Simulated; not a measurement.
**Energy of Ca₃P₂ along a strain of the cell**

System: Ca₃P₂ (P4/mmm, 5 atoms in the cell).
Method: DFT LDA, scalar-relativistic, plane waves, PAW, no spin polarisation.

The 5 runs differ only in the geometry, by a strain of the cell at fixed fractional positions. Against run 3, the strain is εzz = η. The structure derives from a Materials Project entry.

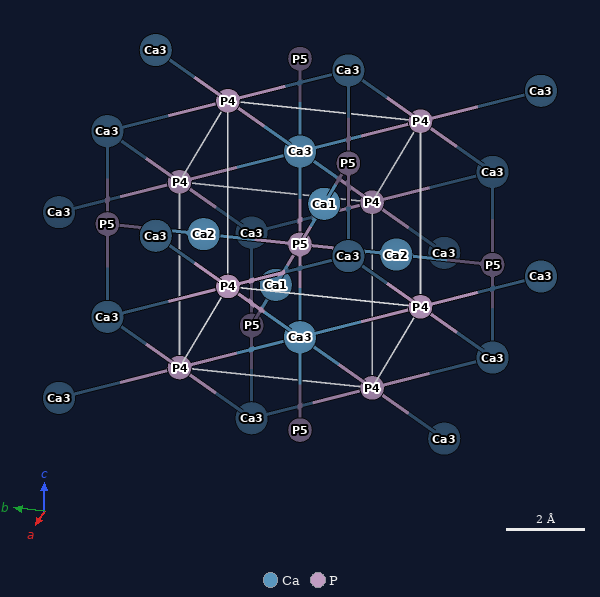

Figure 1. The structure of run 3 (ball-and-stick view of the cell of the calculation, seen at an oblique angle; neighbours outside the cell are drawn fainter; atoms are numbered from 1 in the order of the input).

**Input of run 3**
```yaml
crystal:
  lattice:
    - [5.1507, 0.0, 0.0]
    - [0.0, 5.1507, 0.0]
    - [0.0, 0.0, 5.31]
  atoms:
    - { symbol: Ca, position: [0.0, 0.5, 0.5] }
    - { symbol: Ca, position: [0.5, 0.0, 0.5] }
    - { symbol: Ca, position: [0.5, 0.5, 0.0] }
    - { symbol: P, position: [0.0, 0.0, 0.0] }
    - { symbol: P, position: [0.5, 0.5, 0.5] }
basis:
  ecutwfc: 420
kpoints:
  mp_grid: { grid: [6, 6, 6] }
hamiltonian:
  xc: lda
scf:
  occupations: { method: gaussian, width: 0.03 }
output:
  forces: true
  stress: true
  eigenvalues: true
```

Lattice vectors (Å) and fractional positions of run 3:
```
   5.150700    0.000000    0.000000
   0.000000    5.150700    0.000000
   0.000000    0.000000    5.310000
Ca  0.000000  0.500000  0.500000
Ca  0.500000  0.000000  0.500000
Ca  0.500000  0.500000  0.000000
P   0.000000  0.000000  0.000000
P   0.500000  0.500000  0.500000
```

Run 2 differs from it as follows:
```diff
-    - [0.0, 0.0, 5.31]
+    - [0.0, 0.0, 5.23035]
```

**Results, with one run withheld**

| run | strain parameter η (%) | free energy per atom, from the lowest run given (meV) | pressure (GPa) | gap on the mesh (eV) |
| --- | --- | --- | --- | --- |
| 1 | −3.0000 | 0.00 | 0.80 | 0.42 |
| 2 | −1.5000 | ? | ? | ? |
| 3 | 0.0000 | 5.91 | −0.51 | 0.29 |
| 4 | 1.5000 | 15.43 | −1.04 | 0.22 |
| 5 | 3.0000 | 28.52 | −1.50 | 0.15 |

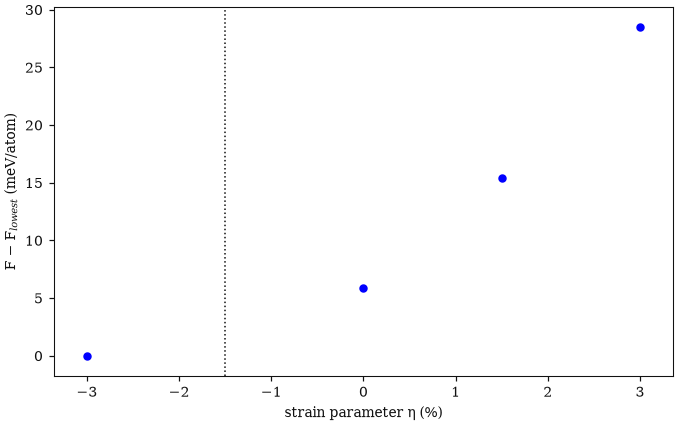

Figure 2. Free energy per atom of the runs given; the dotted line marks run 2.

What should run 2 give?

A quadratic polynomial in the coordinate, fitted to the 4 runs given, misses them by at most 0.18 meV per atom. With x = η − 0.3750, it reads F = 7.9588 + 5.4547 x + 0.91556 x² (meV per atom). At run 2 it gives 0.95 meV per atom, and the run itself gives 0.54. The fit has its minimum at η = −2.6039 %. The gap on the mesh goes, without turning, from 0.42 eV in run 1 to 0.15 eV in run 5; run 2 has 0.36 eV. These are gaps of this functional on this mesh, which can miss the band edges; they aren't the measured gap.

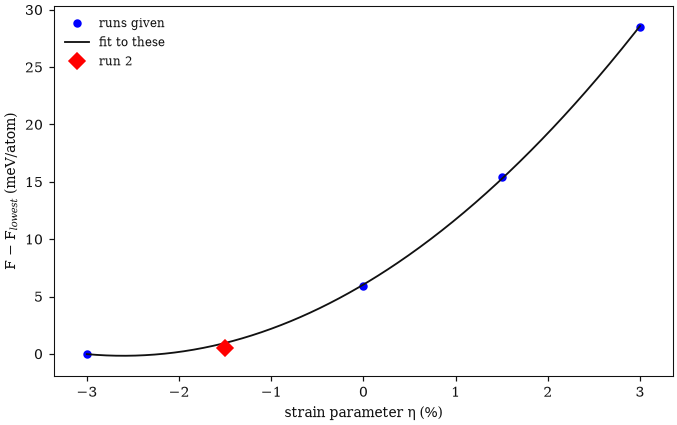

Figure 3. The fit and the withheld run.

**Output, shortened to warnings, some set-up lines, iterations and results (run 2)**
```
Basis set: ecut = 420 eV, 2737 PW (Γ)
Symmetry: 16 space group operations
k-points: 40 of 216
Initial density: superposition of atomic densities (neutral atoms: chi_scale 0, normalization atom), corrected by the library's trained network
[...]
SCF iter   1: F=—  HF=-6773.594283 eV  |F-HF|=—  |Δ(HF+E_count)|=         —  Δρ=4.53e-3  dr2=3.15e-2  ethr=1.77e-3  ⟨swp⟩=11.7  Hψ=6376  notcnv=0
SCF iter   2: F=—  HF=-6773.587827 eV  |F-HF|=—  |Δ(HF+E_count)|=   6.46e-3  Δρ=2.58e-3  dr2=1.02e-2  ethr=7.87e-5  ⟨swp⟩=2.5  Hψ=1726  notcnv=0  defer=39
SCF iter   3: F=—  HF=-6773.585372 eV  |F-HF|=—  |Δ(HF+E_count)|=   2.45e-3  Δρ=4.50e-4  dr2=3.31e-4  ethr=2.55e-5  ⟨swp⟩=2.0  Hψ=1370  notcnv=0  defer=39
SCF iter   4: F=—  HF=-6773.585323 eV  |F-HF|=—  |Δ(HF+E_count)|=   4.90e-5  Δρ=1.55e-4  dr2=4.75e-5  ethr=8.28e-7  ⟨swp⟩=2.3  Hψ=1433  notcnv=0  defer=39
SCF iter   5: F=—  HF=-6773.585323 eV  |F-HF|=—  |Δ(HF+E_count)|=   2.80e-7  Δρ=5.02e-5  dr2=5.69e-6  ethr=1.19e-7  ⟨swp⟩=2.0  Hψ=1201  notcnv=0  defer=39
SCF iter   6: F=—  HF=-6773.585324 eV  |F-HF|=—  |Δ(HF+E_count)|=   2.40e-7  Δρ=1.86e-5  dr2=1.04e-6  ethr=1.42e-8  ⟨swp⟩=2.3  Hψ=1241  notcnv=0  defer=39
SCF iter   7: F=-6773.585323 eV  HF=-6773.585323 eV  |F-HF|=7.72e-9  |Δ(HF+E_count)|=   1.02e-7  Δρ=4.52e-6  dr2=5.69e-8  ethr=2.50e-10  ⟨swp⟩=10.3  Hψ=5420  notcnv=0
SCF 1 converged in 7 iterations: F = -6773.585323 eV  dr2 = 5.69e-8
SCF converged after 7 iterations
Free energy (F): -6773.585323 eV
Harris-Foulkes:  -6773.585323 eV  (|F-HF|=7.72e-9)
Internal energy: -6773.585323 eV  (E = F + TS)
E sigma→0 (E₀):  -6773.585323 eV
Fermi energy:    6.061428 eV
--- Per-component energies (eV) ---
  E_band       = -458.421532
  E_kinetic    = 974.995859
  E_local      = -2658.742862  (includes V_loc(G=0)·N_el)
  E_nonlocal   = 272.676933
  E_hartree    = 899.758034
  E_xc         = -528.312349
  E_vxc        = -632.139320  (∫ρ·V_xc dr)
  E_paw        = -3529.212286  (= ΣΔE_a)
  E_vpaw       = -214.733816  (= ΣTr[D̂ρ^β])
  E_aug_tail   = -0.000009  (compensation charges beyond the density's cutoff)
  E_ewald      = -2205.832844
  E_core_change = 1.084200  (= ΣΔE_core)
  E_smearing   = -0.000000  (= −TS)
  E_closure    = -0.000000  (closes the sum)
  Σ components = -6773.585323   (vs F -6773.585323, Δ=0.00e0)
--- Forces (eV/Å), atoms counted from 1 ---
  atom   1  Ca     0.00000000    -0.00000000     0.00000000
  atom   2  Ca     0.00000000     0.00000000     0.00000000
  atom   3  Ca     0.00000000    -0.00000000     0.00000000
  atom   4  P     -0.00000000     0.00000000     0.00000000
  atom   5  P      0.00000000    -0.00000000     0.00000000
  max |Σ_I F_I| component: 6.49e-29 eV/Å
--- Stress (GPa, compression-positive) ---
        0.735551       0.000000       0.000000
        0.000000       0.735551       0.000000
        0.000000       0.000000      -1.163340
  P = ⅓ Tr σ = 0.1026 GPa (1.026 kbar)
```

Timing: 5 timed runs behind this (LDA single point; inputs of 5 atoms) took 8.3 to 17 s of wall time each (median 16 s), on one thread (processor not recorded). The program was a development build.
